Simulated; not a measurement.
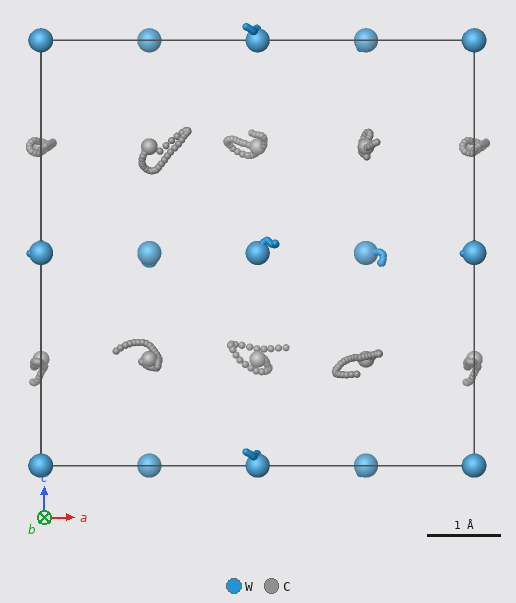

A Born-Oppenheimer molecular dynamics run of a 16-atom cell of WC (set up in P-6m2), 68 fs long. The cell was cut from the crystal with space group P-6m2. Dots mark each atom's position at evenly spaced times, in the colour of its element; spheres stand at the starting positions. Seen along the b axis in the simulation cell.

Level of theory: DFT PBE, scalar-relativistic, plane waves, PAW. Set-up: plane-wave cutoff 420 eV; k-point mesh 3 × 3 × 3; Fermi-Dirac smearing 0.36 eV; volume 1.15 times that of the reference cell; Langevin thermostat (NVT); set temperature 4200 K; time step 0.75 fs; friction 0.02 per fs.

Q: Describe the motion.

A: Root-mean-square distances from the starting positions over the second half, with the common drift of all atoms taken out: C 0.32 Å, W 0.20 Å. The run lasts only 68 fs, too short to tell vibration from diffusion. The mean temperature in the second half is 3548 K (standard deviation 718 K). The temperature is still climbing (2309 K in the second quarter, 4107 K in the last), so the run isn't equilibrated. The potential energy in the second half lies on average 481 meV per atom above the first frame.

Limits of the set-up: the k-point mesh may be coarse for a cell with partly filled bands.

The run took 18 min on 2 threads of AMD EPYC 7R43 64-Core Processor (Zen 3) (shared host), peak memory 0.81 GiB.

PAW datasets: the set soft_1.
